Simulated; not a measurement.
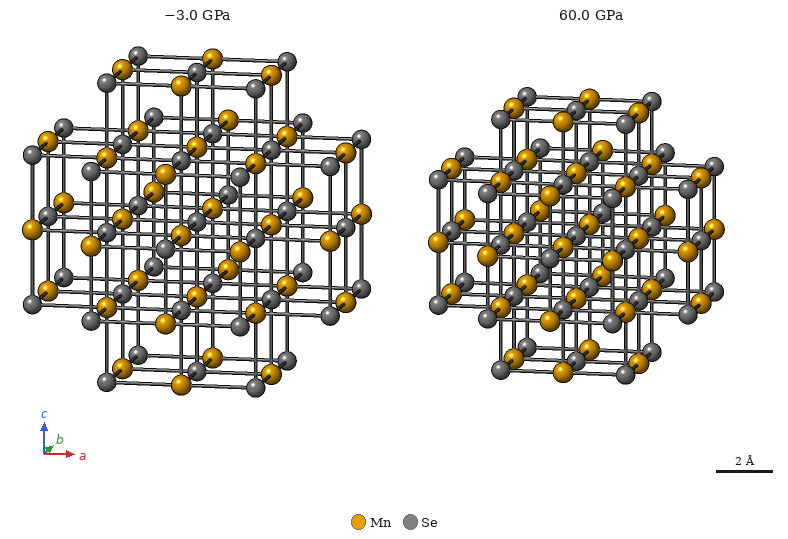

Crystalline MnSe (set up in Fm-3m), relaxed (cell and atoms) at several target pressures. The picture shows the first and the last member. A ball-and-stick model of the conventional cell (4 times the calculation's cell), seen slightly off an axis. Lengths and directions refer to the drawn axes.

Computed with an electronic-structure code: DFT PBE, scalar-relativistic, plane waves, PAW. Set-up: plane-wave cutoff 420 eV; k-point mesh 14 × 14 × 14 at −3.0 to 30.0, 16 × 16 × 16 at 60.0 GPa; occupations gaussian; smearing width 0.1 eV; collinear spin; cell and atoms relaxed; force threshold 0.008 eV/Å.

```csv
pressure (GPa),volume (Å³/atom),a (Å)
−3.0,20.894,5.509
0.0,19.484,5.382
3.0,18.450,5.285
8.0,17.336,5.176
15.0,?,?
30.0,14.221,4.845
60.0,12.302,4.617
```

Question: Estimate the missing row from the others, and compare with the calculation.

Answer: Murnaghan's form V = V₀(1 + B′P/B₀)^(−1/B′), with V₀ = 19.484 Å³ from the row at zero pressure, fits the other rows with B₀ = 51.2 GPa and B′ = 3.62 (largest miss 0.121 Å³). At 15.0 GPa it gives 19.484 × (1 + 3.62 × 15.0/51.2)^(−1/3.62) = 15.957 Å³ per atom. The calculation gives 15.932 Å³/atom (a = 5.033 Å). The estimate is 0.025 Å³/atom too high. From the first member to the last: Se–Se 3.895 → 3.265 Å, Mn–Se 2.754 → 2.308 Å.

The whole series:

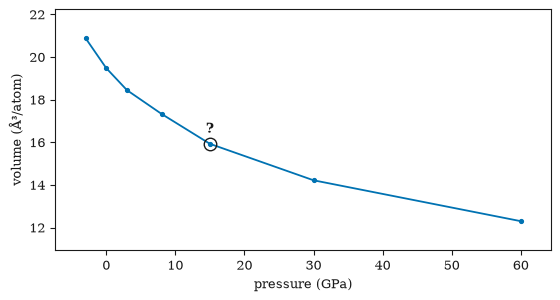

The cells carry a magnetic moment (4.5 to 2.4 μB per cell, summed over the sites, first to last member); only the order that this cell allows was tried.

Run times: 7 of the runs behind this (inputs of 2 atoms) took 23 to 38 s of wall time each (median 27 s), on 1 to 2 threads of Arm Neoverse V2 (where recorded). Among them: PBE cell relaxation, 24 s on 2 threads. Some hosts were shared, so the times are rough. The program was a development build.
